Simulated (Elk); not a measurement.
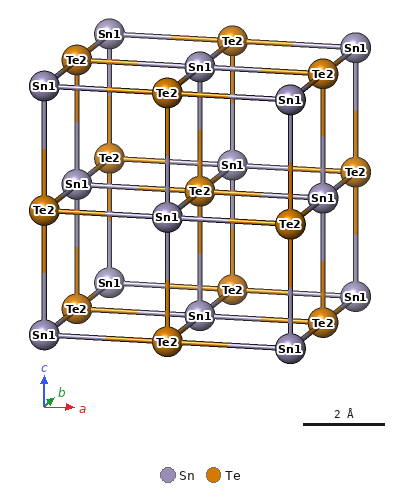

The structure as given in the input (ball-and-stick view of the cell 4 times as large as that of the calculation, set on its symmetry axes, seen slightly off an axis; atoms are numbered from 1 in the order of the input). Near neighbours in the crystal (not all of them lie inside the picture): Sn has 6 Te at 3.15 Å; Te has 6 Sn at 3.15 Å.

Single-point calculation, with input and output: SnTe

The run: single-point calculation of SnTe (Fm-3m, 2 atoms in the cell). Method and program: DFT, TB-mBJ exchange potential with LDA correlation, all-electron APW+lo, Dirac cores, scalar-relativistic bands with second-variational spin-orbit coupling; ground state (Elk 11.2.3 (patched build)).

The structure derives from an entry of the Crystallography Open Database. It belongs to a series of runs on one base structure; here: TB-mBJ with spin-orbit coupling.

Input file (elk.in):
```
tasks
  0

xctype
  100 208 12

rgkmax
  7.5

gmaxvr
  14.0

lmaxapw
  9

lmaxo
  7

lmaxi
  2

nrmtscf
  1.5

lradstp
  4

nempty
  5

epspot
  0.6

epsengy
  1e-07

maxscl
  120

swidth
  0.001

mixtype
  1

beta0
  0.15

spinorb
  .true.

cmagz
  .true.

sppath
  './'

avec
  0.00000000000 5.95424355978 5.95424355978
  5.95424355978 0.00000000000 5.95424355978
  5.95424355978 5.95424355978 0.00000000000

atoms
  2
  'Sn.in'
  1
  0.000000000000 0.000000000000 0.000000000000   0.000 0.000 0.000
  'Te.in'
  1
  0.500000000000 0.500000000000 0.500000000000   0.000 0.000 0.000

ngridk
  6 6 6
```

Machine: 1 thread of Arm Neoverse V1, 24 GiB of memory available, shared host.

Launch command:
```bash
OMP_NUM_THREADS=1 elk
```

Standard output:
```
┌─────────────────────────────────┐
│ Elk code version 11.2.3 started │
└─────────────────────────────────┘

Info(readinput): the functional depends on the density's gradient
 twice the muffin-tin radial points are taken where nrmtscf is not given

┌──────────────────┐
│ Current task : 0 │
└──────────────────┘

Warning(chksvso): spin-orbit splittings by the second variation are low, by 9 per cent in xenon's
 p shell and 22 in radon's: local-orbitals by j (lorbdm 7 and 8, zora) mend levels alone

Warning(init1): few empty states an atom for a second variation :    5.000000000
 they are its basis, with spin, DFT+U, afieldc (12 by default), in Hartree-Fock and RDMFT; 30 and more for pressures

Warning(gndstate): core states of species 2 leak from the muffin-tin :   0.3819649255E-03

┌──────────────────┐
│ Elk code stopped │
└──────────────────┘
```

INFO.OUT (set-up, first and last loops):
```
┌─────────────────────────┐
│ Elk code version 11.2.3 │
└─────────────────────────┘

All units are atomic (Hartree, Bohr, etc.)

┌─────────────────────────────────────────────────┐
│ Ground-state run starting from atomic densities │
└─────────────────────────────────────────────────┘

Lattice vectors :
   0.000000000       5.954243560       5.954243560
   5.954243560       0.000000000       5.954243560
   5.954243560       5.954243560       0.000000000

Reciprocal lattice vectors :
 -0.5276224632      0.5276224632      0.5276224632
  0.5276224632     -0.5276224632      0.5276224632
  0.5276224632      0.5276224632     -0.5276224632

Unit cell volume      :    422.1917888
Brillouin zone volume :   0.5875296963

Muffin-tin inner radius fraction :   0.1000000000E-01

Nuclei treated as point charges

Species : 1 (Sn)
 parameters loaded from : Sn.in
 name : tin
 nuclear charge    :   -50.00000000
 electronic charge :    50.00000000
 atomic mass :    216395.0922
 muffin-tin radius :    2.600000000
 number of radial points in muffin-tin :    897
 inner part over the whole radius :   0.9817710753E-02
 number on inner part of muffin-tin    :    645
 approximate nuclear radius :   0.8828114845E-04
 number of mesh points to nuclear radius :    336
 atomic positions (lattice), magnetic fields (Cartesian) :
  1 :   0.00000000  0.00000000  0.00000000    0.00000000  0.00000000  0.00000000

Species : 2 (Te)
 parameters loaded from : Te.in
 name : tellurium
 nuclear charge    :   -52.00000000
 electronic charge :    52.00000000
 atomic mass :    232600.5708
 muffin-tin radius :    2.600000000
 number of radial points in muffin-tin :    897
 inner part over the whole radius :   0.9763707315E-02
 number on inner part of muffin-tin    :    645
 approximate nuclear radius :   0.8944870508E-04
 number of mesh points to nuclear radius :    338
 atomic positions (lattice), magnetic fields (Cartesian) :
  1 :   0.50000000  0.50000000  0.50000000    0.00000000  0.00000000  0.00000000

Total number of atoms per unit cell :    2
Total muffin-tin volume :    147.2443533
 ratio of muffin-tin to unit cell volume :   0.3487617647

Spin treatment :
 spin-polarised
 spin-orbit coupling
 global magnetic field (Cartesian) :    0.000000000       0.000000000       0.000000000
 collinear magnetisation in z-direction

Number of Bravais lattice symmetries :   48
Number of crystal symmetries         :   48
Crystal has inversion symmetry
Real symmetric eigensolver will be used

k-point grid :      6     6     6
k-point offset :    0.000000000       0.000000000       0.000000000
k-point set is reduced with full crystal symmetry group
Total number of k-points :       16

Muffin-tin radius times maximum |G+k| :    7.500000000
 using average radius
Maximum |G+k| for APW functions       :    2.884615385
Maximum (1/2)|G+k|²                   :    4.160502959
Maximum |G| for potential and density :    14.00000000
Constant for pseudocharge density :    9
 order of it for each species :   16  16
 order of it for pair densities of each species (exact exchange by exxq0 0: 17) :   11  11
Radial integration step length :    4

G-vector grid sizes :     40    40    40
Number of G-vectors :    19603

Maximum angular momentum used for
 APW functions            :    9
 outer part of muffin-tin :    7
 inner part of muffin-tin :    2

Total nuclear charge    :   -102.0000000
Total core charge       :    66.00000000
Total valence charge    :    36.00000000
Total excess charge     :    0.000000000
Total electronic charge :    102.0000000

Effective Wigner radius, rₛ :   0.9960328616

Number of empty states         :     10
Total number of valence states :     58
Total number of core states    :     66

Third-order local-orbitals added for an l without core states : T
Total number of local-orbitals :     32

Using Libxc version 7.0.0
Exchange-correlation functional :    100   208    12
 mgga_x_tb09; lda_c_pw
 gradient requirement :    6
 meta-GGA
 potential-only functional

Smearing type :    3
 Fermi-Dirac
Smearing width :   0.1000000000E-02
Effective electronic temperature (K) :    315.7750248

Mixing type :    1
 Adaptive linear mixing

Kohn-Sham potential initialised from atomic data

┌──────────────────────────────┐
│ Self-consistent loop started │
└──────────────────────────────┘

┌─────────────────┐
│ Loop number : 1 │
└─────────────────┘

Energies :
 Fermi                       :    -0.38654435312475
 sum of occupied eigenvalues :     -8236.4343608450
 electron kinetic            :      13901.308946655
 core electron kinetic       :      13416.439139802
 Coulomb                     :     -26701.070271298
 Coulomb potential           :     -21233.817546721
 nuclear-nuclear             :     -1239.7138670340
 electron-nuclear            :     -29709.950485246
 Hartree                     :      4248.5940809817
 Madelung                    :     -16084.161497938
 xc potential                :     -903.92576077985
 xc effective B-field        :    -0.35023729862257E-12
 external B-field            :      0.0000000000000
 exchange                    :      0.0000000000000
 correlation                 :      0.0000000000000
 electron entropic           :    -0.21001258647836E-11
 total energy                :     -12799.761324643
 (external B-field energy excluded from total)

Charges :
 core                        :    66.00000000
 valence                     :    36.00000000
 interstitial                :    1.795807143
 muffin-tins (core leakage)
  species : 1 (Sn)
   atom 1                    :    48.12022254     (  0.1958156117E-04)
  species : 2 (Te)
   atom 1                    :    52.08397032     (  0.1052200639E-03)
 total in muffin-tins        :    100.2041929
 total calculated charge     :    101.9996550
 total charge                :    102.0000000
 error                       :   0.3449815398E-03

Moments :
 interstitial                :  -0.3885117632E-27
 muffin-tins
  species : 1 (Sn)
   atom 1                    :  -0.8638660772E-25
  species : 2 (Te)
   atom 1                    :  -0.2496979836E-25
 total in muffin-tins        :  -0.1113564061E-24
 total moment                :  -0.1117449178E-24

Tran-Blaha '09 constant c :    1.377532889

[... loops left out ...]

┌──────────────────┐
│ Loop number : 24 │
└──────────────────┘

Energies :
 Fermi                       :     0.23498004439388
 sum of occupied eigenvalues :     -7875.9695698625
 electron kinetic            :      13701.301289942
 core electron kinetic       :      13300.953770621
 Coulomb                     :     -26335.562737616
 Coulomb potential           :     -21114.247727580
 nuclear-nuclear             :     -1239.7138670340
 electron-nuclear            :     -29099.639635009
 Hartree                     :      4003.7907644273
 Madelung                    :     -15778.438873826
 xc potential                :     -463.02313222517
 xc effective B-field        :    -0.12803576815415E-11
 external B-field            :      0.0000000000000
 exchange                    :      0.0000000000000
 correlation                 :      0.0000000000000
 electron entropic           :    -0.45318442541309E-04
 total energy                :     -12634.261492992
 (external B-field energy excluded from total)

Charges :
 core                        :    66.00000000
 valence                     :    36.00000000
 interstitial                :    4.033496695
 muffin-tins (core leakage)
  species : 1 (Sn)
   atom 1                    :    47.94137910     (  0.6083460785E-04)
  species : 2 (Te)
   atom 1                    :    50.02512420     (  0.3819649255E-03)
 total in muffin-tins        :    97.96650331
 total calculated charge     :    101.9992811
 total charge                :    102.0000000
 error                       :   0.7189390909E-03

Moments :
 interstitial                :  -0.5483966583E-25
 muffin-tins
  species : 1 (Sn)
   atom 1                    :   0.7554416755E-24
  species : 2 (Te)
   atom 1                    :  -0.3288980553E-24
 total in muffin-tins        :   0.4265436203E-24
 total moment                :   0.3717039545E-24

Tran-Blaha '09 constant c :    1.180324643

┌──────────────────────────────┐
│ Self-consistent loop stopped │
└──────────────────────────────┘

Warning : core states of species 2 leak from the muffin-tin :   0.3819649255E-03

Wrote STATE.OUT
```

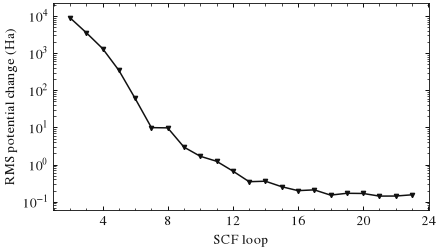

Convergence of the self-consistent field: RMS potential change against the SCF loop. The residual lingers near 0.15 from about step 13 to 23 before it falls again.

Key numbers:

| quantity | value |
| --- | --- |
| outcome | converged |
| space group (tolerance 0.01 Å) | Fm-3m (225) |
| energy without exchange and correlation | −12634.261493 hartree |
| Fermi energy | 0.234980 hartree |
| gap on the k-point mesh | 0.05 eV |
| wall time | 74 s |
| peak memory | 0.1 GiB |

Remarks:

The program warns: spin-orbit splittings by the second variation are low, by 9 per cent in xenon's p shell and 22 in radon's: local-orbitals by j (lorbdm 7 and 8, zora) mend levels alone; few empty states an atom for a second variation :    5.000000000 they are its basis, with spin, DFT+U, afieldc (12 by default), in Hartree-Fock and RDMFT; 30 and more for pressures; core states of species 2 leak from the muffin-tin.
